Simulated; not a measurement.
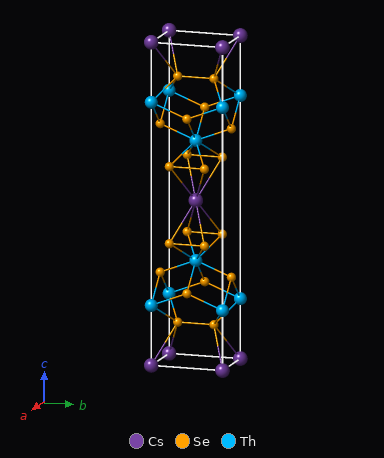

View slightly off an axis, drawn as a ball-and-stick model. The frame is the conventional unit cell; atoms at its boundary are shown with their periodic copies.

Size of the cell: a = 4.25 Å, b = 5.57 Å, c = 24.63 Å, α = 90.00°, β = 90.00°, γ = 90.00°.

Bonds shown: Cs–Se up to 4.73 Å, Se–Se up to 2.83 Å, Se–Th up to 3.79 Å (cut-off distances).

The composition is CsTh2Se6.

To which lattice type does it belong?

Answer. Body-centred orthorhombic.

Which of the 230 space groups is it?

Answer. Immm (No. 71), with Cs on 2a, Se on 4j, Se on 8l and Th on 4i.

Provenance: a structure listed in the Materials Project. It was relaxed with DFT PBEsol, scalar-relativistic, plane waves, PAW under a constraint or pressure on the cell, so some stress remains.

The PBEsol fixed-volume relaxation behind this (9 atoms in its input) took 85 s (wall time) on 8 threads of Arm Neoverse N1, with a peak memory of 1.7 GiB. The host was shared, so the time is rough. The program was a development build.
